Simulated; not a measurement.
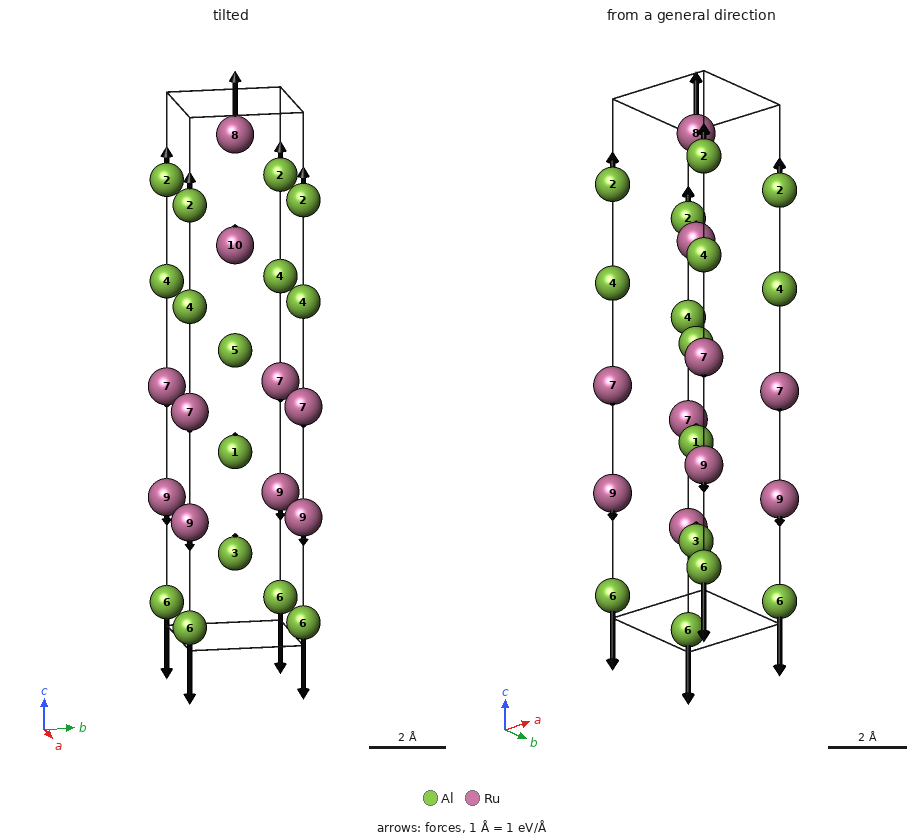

The crystal in a spheres-only representation, seen slightly off an axis and from a general direction. The simulation cell is outlined; an atom on or near a face, edge or corner is repeated at each equivalent position. The arrows are the computed forces on the atoms.

System: Al3Ru2. Setup: DFT PBEsol, scalar-relativistic, plane waves, PAW; a plane-wave cutoff of 420 eV, k-points on a 15×15×4 grid, Gaussian smearing of 0.15 eV, no spin polarisation.

Q: Could this be the end point of a relaxation?

A: No. The atoms still feel forces of up to about 1.7 eV/Å, far above a usual threshold of 0.01 to 0.03 eV/Å.

Q: On which atom is the force largest?

A: Al6, about 1.7 eV/Å.

The structure was taken from a structure listed in the Materials Project. The crystal was then opened or pressed together across a cut. It went into a calculation with the program.

The PBEsol single point behind this (10 atoms in its input) took 27 s on 2 threads of Intel Xeon Platinum 8259CL (Skylake/Cascade Lake), with a peak memory of 0.81 GiB. The host was shared with other jobs. The program was a development build.
